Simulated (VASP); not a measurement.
**A series of single points on LaP**

System: LaP (2 atoms in the cell).
Method: Kohn-Sham DFT of a periodic cell, PBE, VASP PAW PBE potentials, recommended, no spin polarisation (VASP 6.6.1).

The 7 runs differ only in the geometry, by an even scaling of the cell at fixed fractional positions. The structure derives from an entry of the Crystallography Open Database.

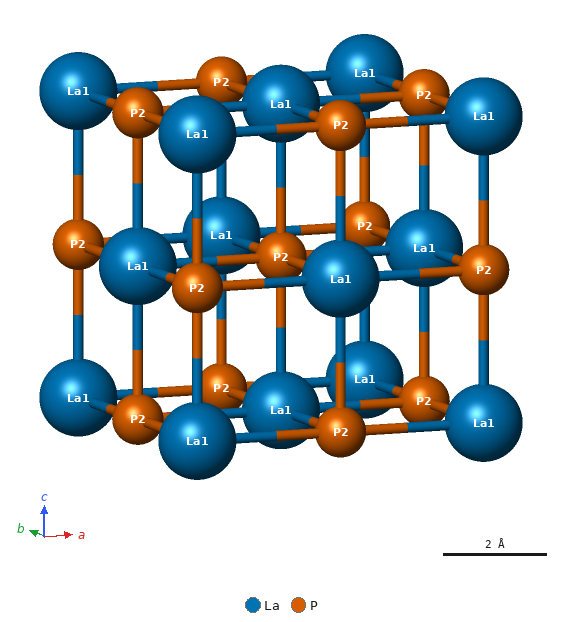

Figure 1. The structure of run 4 (ball-and-stick view of the cell 4 times as large as that of the calculation, set on its symmetry axes, seen slightly off an axis; atoms are numbered from 1 in the order of the input).

**INCAR of run 4**
```
ALGO = Normal
EDIFF = 1E-7
ENCUT = 520
GGA = PE
ISIF = 2
ISMEAR = -1
LASPH = True
LCHARG = False
LREAL = False
LWAVE = False
NBANDS = 15
NELM = 100
PREC = Accurate
SIGMA = 0.05
```

**KPOINTS of run 4**
```
k-points
0
Gamma
  8 8 8
```

**POSCAR of run 4**
```
LaP
1.0
    0.0000000000      3.0125000000      3.0125000000
    3.0125000000      0.0000000000      3.0125000000
    3.0125000000      3.0125000000      0.0000000000
La P
1 1
Direct
    0.0000000000      0.0000000000      0.0000000000
    0.5000000000      0.5000000000      0.5000000000
```

Command:
```bash
cat potpaw_PBE.64/La/POTCAR potpaw_PBE.64/P/POTCAR > POTCAR
mpirun -np 1 vasp_std > vasp.out
```

Lattice vectors (Å) and fractional positions of run 4:
```
   0.000000    3.012500    3.012500
   3.012500    0.000000    3.012500
   3.012500    3.012500    0.000000
La  0.000000  0.000000  0.000000
P   0.500000  0.500000  0.500000
```

Run 2 has the same physical settings and fractional positions; its lattice vectors (Å) are:
```
   0.000000    2.971786    2.971786
   2.971786    0.000000    2.971786
   2.971786    2.971786    0.000000
```

**Results, with one run withheld**

| run | volume per atom (Å³) | free energy per atom, from the lowest run given (meV) | pressure (GPa) |
| --- | --- | --- | --- |
| 1 | 25.699 | 35.84 | 6.16 |
| 2 | 26.245 | ? | ? |
| 3 | 26.792 | 6.52 | 2.50 |
| 4 | 27.339 | 0.67 | 0.91 |
| 5 | 27.886 | 0.00 | −0.54 |
| 6 | 28.432 | 4.03 | −1.85 |
| 7 | 28.979 | 12.33 | −3.04 |

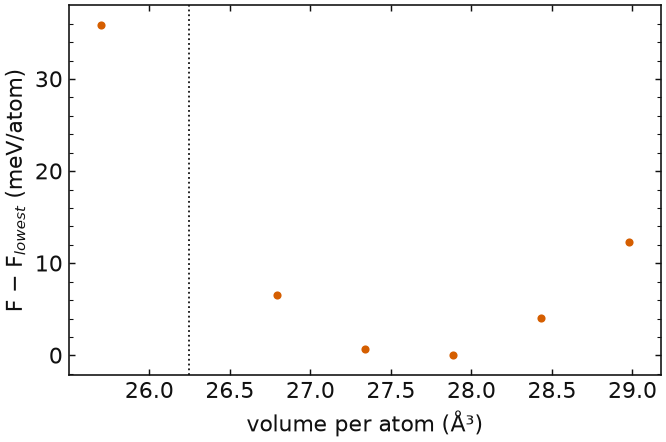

Figure 2. Free energy per atom of the runs given; the dotted line marks run 2.

Estimate the energy of run 2 from the others.

A cubic polynomial in V^(−2/3) (the Birch–Murnaghan form), fitted to the 6 runs given, misses them by under 0.01 meV per atom. With x = V^(−2/3) − 0.10980 Å⁻², it reads F = 0.0070843 + 1243.7 x + 1.1736e+06 x² − 9.2114e+05 x³ (meV per atom). At run 2 it gives 18.06 meV per atom, and the run itself gives 18.06. The slope of the fit gives a pressure −dF/dV of 4.27 GPa there, and the run prints 4.24 GPa. The fit has its minimum at 27.685 Å³ per atom, where V d²F/dV² gives 72.2 GPa: the bulk modulus at this level, since symmetry fixes the shape and the positions.

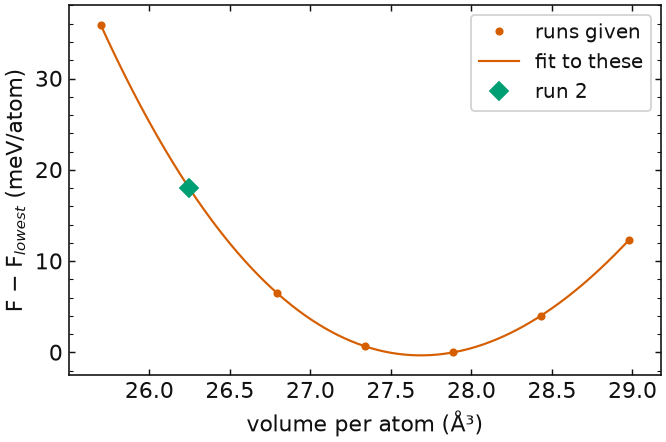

Figure 3. The fit and the withheld run.

**OSZICAR and lines of OUTCAR (run 2)**
```
N       E                     dE             d eps       ncg     rms          rms(c)
DAV:   1     0.123317173670E+03    0.12332E+03   -0.57276E+03   886   0.137E+03
DAV:   2    -0.228308251588E+01   -0.12560E+03   -0.11436E+03  1108   0.201E+02
DAV:   3    -0.132228311027E+02   -0.10940E+02   -0.10544E+02  1334   0.926E+01
DAV:   4    -0.137060311763E+02   -0.48320E+00   -0.48089E+00  1578   0.151E+01
DAV:   5    -0.137168733892E+02   -0.10842E-01   -0.10841E-01  1096   0.211E+00    0.436E+00
DAV:   6    -0.134011201438E+02    0.31575E+00   -0.12288E+00  1457   0.498E+00    0.299E+00
DAV:   7    -0.134037447257E+02   -0.26246E-02   -0.10107E-01  1319   0.208E+00    0.148E+00
DAV:   8    -0.134134613845E+02   -0.97167E-02   -0.34500E-02  1409   0.189E+00    0.257E-01
DAV:   9    -0.134135546875E+02   -0.93303E-04   -0.33840E-03  1530   0.700E-01    0.173E-01
DAV:  10    -0.134135569582E+02   -0.22707E-05   -0.22660E-04  1499   0.150E-01    0.481E-02
DAV:  11    -0.134135495392E+02    0.74190E-05   -0.17902E-04  1514   0.106E-01    0.210E-02
DAV:  12    -0.134135457000E+02    0.38391E-05   -0.16610E-05  1351   0.209E-02    0.590E-03
DAV:  13    -0.134135452843E+02    0.41569E-06   -0.30153E-06  1504   0.143E-02    0.177E-03
DAV:  14    -0.134135451103E+02    0.17407E-06   -0.22227E-07   899   0.263E-03    0.888E-04
DAV:  15    -0.134135450022E+02    0.10804E-06   -0.17793E-08   533   0.192E-03    0.345E-04
DAV:  16    -0.134135450387E+02   -0.36456E-07   -0.86606E-09   526   0.136E-03
   1 F= -.13413545E+02 E0= -.13412048E+02  d E =-.299362E-02
[... from OUTCAR:]
  free energy    TOTEN  =       -13.41354504 eV
  energy without entropy =      -13.41055142  energy(sigma->0) =      -13.41204823
 E-fermi :   6.8470     XC(G=0):  -9.8784     alpha+bet :-15.0276
  free  energy   TOTEN  =       -13.4135450387 eV
  energy  without entropy=      -13.4105514199  energy(sigma->0) =      -13.41204823
```

Wall-clock times with 2 atoms in the input: PBE equation of state (6 runs), 17 to 18 s each; PBE single point, 18 s. They ran on one MPI rank of Intel Xeon Platinum 8559C (Emerald Rapids). This isn't a like-for-like benchmark. The hosts were shared, so the times are rough.
